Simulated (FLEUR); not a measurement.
**Gd: 5 runs along one coordinate**

System: Gd (Im-3m, 1 atom in the cell).
Method: Kohn-Sham DFT of a periodic cell, RPBE, all-electron, spin-polarised (FLEUR MaX-R8.1 (later development tree)).

The 5 runs differ only in the geometry, by an even scaling of the cell at fixed fractional positions. The structure derives from an entry of the Crystallography Open Database.

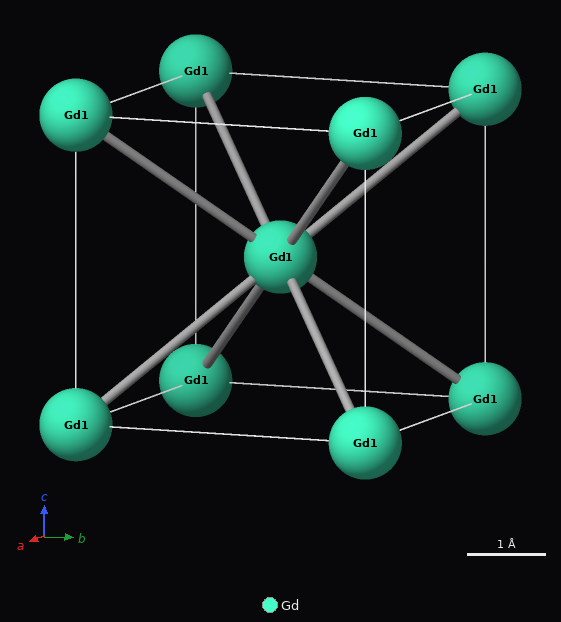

Figure 1. The structure of run 3 (ball-and-stick view of the cell 2 times as large as that of the calculation, set on its symmetry axes, seen slightly off an axis; atoms are numbered from 1 in the order of the input).

**Input of run 3**
```
<?xml version="1.0" encoding="UTF-8" standalone="no"?>
<fleurInput fleurInputVersion="0.39">
   <comment>
      Gd                                                                                                  
   </comment>
   <calculationSetup>
      <cutoffs Kmax="4.1" Gmax="12.7" GmaxXC="12.7" numbands="0"/>
      <scfLoop itmax="60" minDistance="0.00001" maxIterBroyd="15" imix="Anderson" alpha="0.05" precondParam="0.0" spinf="2.0" sdNocoIR="T"/>
      <coreElectrons ctail="T" frcor="F" kcrel="0" coretail_lmax="0"/>
      <xcFunctional name="Rpbe" relativisticCorrections="F"/>
      <magnetism jspins="2"/>
      <soc l_soc="F" theta="0.0" phi="0.0" spav="F"/>
      <expertModes spex="0" secvar="F"/>
      <geometryOptimization l_f="F" forcealpha="1.0" forcemix="BFGS" epsdisp="0.00001" epsforce="0.00001"/>
      <ldaU l_linMix="F" mixParam="0.05" spinf="1.0"/>
   </calculationSetup>
   <cell>
      <bzIntegration valenceElectrons="18.0" mode="hist" fermiSmearingEnergy="0.00183747">
         <kPointListSelection listName="default-1"/>
         <!-- k-points included here -->
         <xi:include xmlns:xi="http://www.w3.org/2001/XInclude" href="kpts.xml"> </xi:include>
      </bzIntegration>
      <!-- symmetry operations included here -->
      <xi:include xmlns:xi="http://www.w3.org/2001/XInclude" href="sym.xml"> </xi:include>
      <bulkLattice scale="1.0">
         <bravaisMatrix>
            <row-1>   -3.8266954023149995     3.8266954023149995     3.8266954023149995</row-1>
            <row-2>    3.8266954023149995    -3.8266954023149995     3.8266954023149995</row-2>
            <row-3>    3.8266954023149995     3.8266954023149995    -3.8266954023149995</row-3>
         </bravaisMatrix>
      </bulkLattice>
   </cell>
   <atomSpecies>
      <species name="Gadolinium7.000" element="Gd" atomicNumber="64">
         <mtSphere radius="2.66" gridPoints="879" logIncrement="0.015"/>
         <atomicCutoffs lmax="11" lnonsphr="8"/>
         <electronConfig flipSpins="F">
            <coreConfig>(1s1/2) (2s1/2) (2p1/2) (2p3/2) (3s1/2) (3p1/2) (3p3/2) (4s1/2) (3d3/2) (3d5/2) (4p1/2) (4p3/2) (4d3/2) (4d5/2)</coreConfig>
            <valenceConfig>(5s1/2) (5p1/2) (5p3/2) (6s1/2) (4f5/2) (4f7/2) (5d3/2) (5d5/2)</valenceConfig>
            <stateOccupation state="(4f5/2)" spinUp="2.5" spinDown="0.5"/>
            <stateOccupation state="(4f7/2)" spinUp="4.0" spinDown="0.0"/>
            <stateOccupation state="(5d3/2)" spinUp="0.4" spinDown="0.0"/>
            <stateOccupation state="(5d5/2)" spinUp="0.6" spinDown="0.0"/>
         </electronConfig>
         <energyParameters s="6" p="5" d="5" f="4"/>
         <lo type="SCLO" l="0" n="5" eDeriv="0"/>
         <lo type="HELO" l="1" n="6" eDeriv="0"/>
         <lo type="HELO" l="1" n="6" eDeriv="1"/>
         <lo type="SCLO" l="2" n="5" eDeriv="2"/>
         <lo type="SCLO" l="3" n="4" eDeriv="2"/>
      </species>
   </atomSpecies>
   <atomGroups>
      <atomGroup species="Gadolinium7.000">
         <relPos label="                   1">.0000000000 .0000000000 .0000000000</relPos>
         <force calculate="T" relaxXYZ="TTT"/>
      </atomGroup>
   </atomGroups>
   <output dos="F" band="F" slice="F">
      <checks vchk="F" cdinf="F"/>
      <bandDOS minEnergy="-.5*Htr" maxEnergy="0.5*Htr" sigma="0.015" storeEVData="T"/>
      <vacuumDOS vacdos="F" integ="F" star="F" nstars="0" locx1="0.0" locy1="0.0" locx2="0.0" locy2="0.0" nstm="0" tworkf="0.0"/>
      <unfoldingBand unfoldBand="F" supercellX="1" supercellY="1" supercellZ="1"/>
      <plotting iplot="0" polar="F">
         <plot TwoD="T" vec1="  1.0  0.0  0.0" vec2="  0.0  1.0  0.0" vec3="  0.0  0.0  1.0" zero="  0.0  0.0  0.0" file="plot"/>
      </plotting>
      <chargeDensitySlicing numkpt="0" minEigenval="0.0" maxEigenval="0.0" nnne="0" pallst="F"/>
      <specialOutput eonly="F"/>
      <moessbauerParams electricFieldGradient="T" isomerShift="T" coreHyperfine="T" valenceHyperfine="T"/>
      <magneticCircularDichroism mcd="F" energyLo="-10.0" energyUp="0.0"/>
   </output>
  <!-- We include the file relax.xml here to enable relaxations (see documentation) -->
  <xi:include xmlns:xi="http://www.w3.org/2001/XInclude" href="relax.xml"> <xi:fallback/> </xi:include>
</fleurInput>
```

Lattice vectors (Å) and fractional positions of run 3:
```
  -2.025000    2.025000    2.025000
   2.025000   -2.025000    2.025000
   2.025000    2.025000   -2.025000
Gd  0.000000  0.000000  0.000000
```

Run 4 has the same physical settings and fractional positions; its lattice vectors (Å) are:
```
  -2.051648    2.051648    2.051648
   2.051648   -2.051648    2.051648
   2.051648    2.051648   -2.051648
```

**Results, with one run withheld**

```csv
run,volume per atom (Å³),"free energy per atom, from the lowest run given (meV)"
1,31.222,40.89
2,31.886,26.28
3,33.215,7.27
4,34.544,?
5,35.208,0.00
```

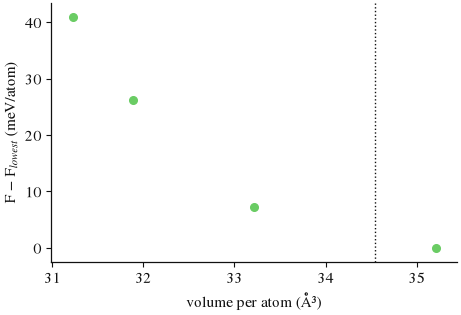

Figure 2. Free energy per atom of the runs given; the dotted line marks run 4.

Fit the runs given and predict run 4.

A quadratic polynomial in V^(−2/3) (the Birch–Murnaghan form), fitted to the 4 runs given, misses them by at most 0.01 meV per atom. With x = V^(−2/3) − 0.09754 Å⁻², it reads F = 11.518 + 6185.6 x + 8.0833e+05 x² (meV per atom). At run 4 it gives −0.06 meV per atom, and the run itself gives −0.14. The fit has its minimum at 34.857 Å³ per atom, where V d²F/dV² gives 29 GPa: the bulk modulus at this level, since symmetry fixes the shape and the positions.

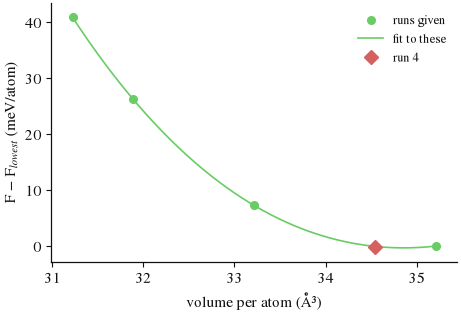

Figure 3. The fit and the withheld run.

**Output (run 4)**
```
Welcome to FLEUR        (www.flapw.de)
      MaX-Release 8.1          (www.max-centre.eu)

 ========== k-point set info ==========
 Selected k-point list: default-1
 k-point list type: mesh
 9 x 9 x 9
 Number of k points: 35

 ------------Calculation Setup---------------------------
 Number of MPI-tasks      :            1
 Number of PE/node        :            1
 Number of OMP-threads    :            1
 Most efficient MPI parallelization for:
           1           5           7          35
 Additional eigenvalue parallelization possible
 Number of basis functions:          316
 Approximate size of matrices (H+S) per k-point:         0.001 GB
 --------------------------------------------------------

 Iteration:     1   Distance:      25.09289873 me/bohr^3

 Iteration:     2   Distance:      23.86328938 me/bohr^3

 Iteration:     3   Distance:       3.60483610 me/bohr^3

 Iteration:     4   Distance:       3.72818794 me/bohr^3

 Iteration:     5   Distance:       0.61473503 me/bohr^3

 Iteration:     6   Distance:       0.98692138 me/bohr^3

 Iteration:     7   Distance:       0.36956316 me/bohr^3

 Iteration:     8   Distance:       0.16317827 me/bohr^3

 Iteration:     9   Distance:       0.08255504 me/bohr^3

 Iteration:    10   Distance:       0.07511980 me/bohr^3

 Iteration:    11   Distance:       0.02815651 me/bohr^3

 Iteration:    12   Distance:       0.01320367 me/bohr^3

 Iteration:    13   Distance:       0.01464951 me/bohr^3

 Iteration:    14   Distance:       0.00082635 me/bohr^3

 Iteration:    15   Distance:       0.00081810 me/bohr^3

 Iteration:    16   Distance:       0.00077500 me/bohr^3

 Iteration:    17   Distance:       0.00054475 me/bohr^3

 Iteration:    18   Distance:       0.00017590 me/bohr^3

 Iteration:    19   Distance:       0.00006193 me/bohr^3

 Iteration:    20   Distance:       0.00006534 me/bohr^3

 Iteration:    21   Distance:       0.00001497 me/bohr^3

 Iteration:    22   Distance:       0.00000241 me/bohr^3

 ********************************************************************
 Run finished successfully
 Stop message:
   all done
 ********************************************************************
```

Wall times: RPBE equation of state (4 runs), 40 to 49 s each; RPBE band structure, 51 s. They ran on one thread of Arm Neoverse V1. Launch command of the longest: `inpgen -f crystal.txt -profile fastHighL; fleur_MPI; fleur_MPI (bands)`. The times give a sense of scale, and aren't a controlled comparison. The hosts were shared with other jobs.
